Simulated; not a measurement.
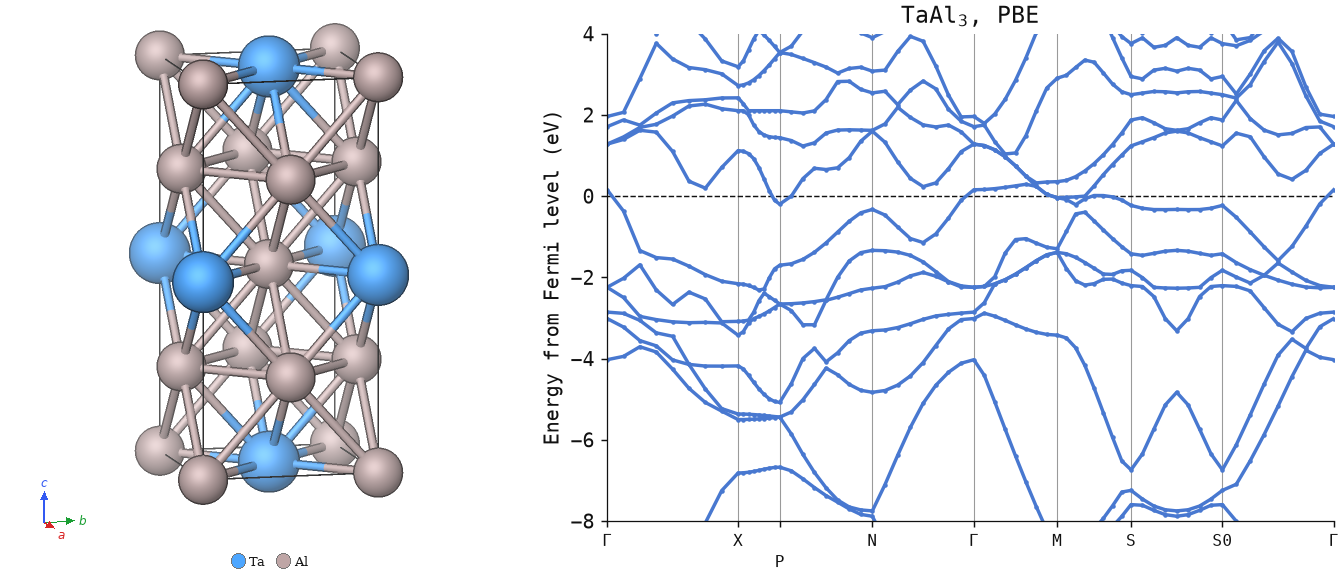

Band structure, beside the structure. Energies are counted from the Fermi level. The path runs straight from each named point to the next.

Structure: TaAl₃, space group I4/mmm (No. 139), 4 atoms in the cell.

Level of theory: DFT, PBE, all-electron LAPW, scalar-relativistic, no spin polarisation, 9×9×12 k mesh.

Does this material conduct, going by its bands?

Answer. A metal: 2 bands cross the Fermi level along this path.

Spin-orbit coupling is left out, which matters for Ta.

Timing: the run behind this (4 atoms in its input) took 3.1 min of wall time on one thread (processor not recorded). The program was a development build.
